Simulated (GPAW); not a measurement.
System: MoSe₂, space group P6_3/mmc (No. 194).

Input file:
```
from ase.eos import EquationOfState
from ase.io import Trajectory, read
from ase.units import GPa
from gpaw import GPAW, PW

atoms = read('MoSe2.cif')

traj = Trajectory('eos.traj', 'w')
volumes, energies = [], []
for x in [0.94, 0.96, 0.98, 1.0, 1.02, 1.04, 1.06]:
    a = atoms.copy()
    a.set_cell(atoms.cell * x**(1 / 3), scale_atoms=True)
    calc = GPAW(mode=PW(600),
                xc={'name': 'vdW-DF-cx', 'backend': 'libvdwxc'},
                kpts={'size': (6, 6, 2), 'gamma': True},
                occupations={'name': 'fermi-dirac', 'width': 0.05},
                nbands=46,
                convergence={'density': 1e-05, 'energy': 1e-05},
                maxiter=150,
                txt=f'eos-{x:.2f}.txt')
    a.calc = calc
    energies.append(a.get_potential_energy(force_consistent=True))
    volumes.append(a.get_volume())
    calc.write(f'eos-{x:.2f}.gpw')
    traj.write(a)
    print(f'{x:.2f} {volumes[-1]:10.4f} A^3 {energies[-1]:14.6f} eV', flush=True)

v0, e0, B = EquationOfState(volumes, energies, eos='birchmurnaghan').fit()
print(f'V0 = {v0:.4f} A^3, E0 = {e0:.6f} eV, B0 = {B / GPa:.2f} GPa')
```

Command:
```bash
OMP_NUM_THREADS=1 python run.py
```

Method: PAW DFT in plane waves, on a grid or in atomic orbitals, no spin polarisation; energies at scaled volumes of the given cell, shape and fractions fixed, counted from the fit's minimum, third-order Birch-Murnaghan fit (GPAW 26.7.0). Level: vdW-DF-cx.

k mesh 6×6×2; occupations Fermi–Dirac; smearing width 0.05 eV; potentials GPAW PAW data sets (gpaw data 1.2.1); wave cutoff 600 eV; program settings basis pw.

What does the calculation give for the energy against volume? The volume takes the values 18.92, 19.32, 19.73, 20.13, 20.53, 20.93, 21.34 Å³/atom.

A third-order Birch–Murnaghan fit gives V0 = 20.96 Å³/atom, B0 = 123 GPa and B′ = 4.5. The energy is 92.09 meV/atom at volume 18.92 Å³/atom and 2.48 meV/atom at 21.34 Å³/atom; the lowest computed point is at volume 20.93 Å³/atom (0.04 meV/atom).

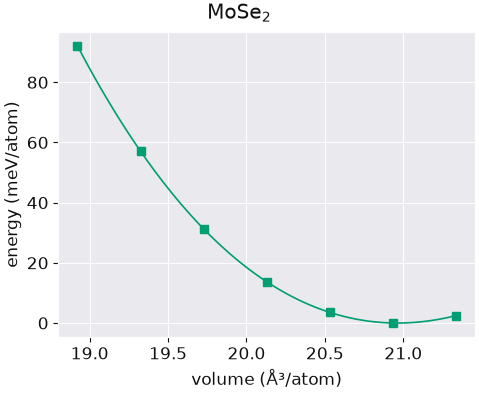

Keep in mind: coarse k mesh; shape and atomic fractions are frozen while scaling, which makes layered, chain and framework solids too stiff.

Time and hardware: the vdW-DF-cx equation of state behind this (6 atoms in its input) took 3.7 min (wall time) on one thread of Intel Xeon Platinum 8488C (Sapphire Rapids). The host was shared with other jobs, which can slow a run.
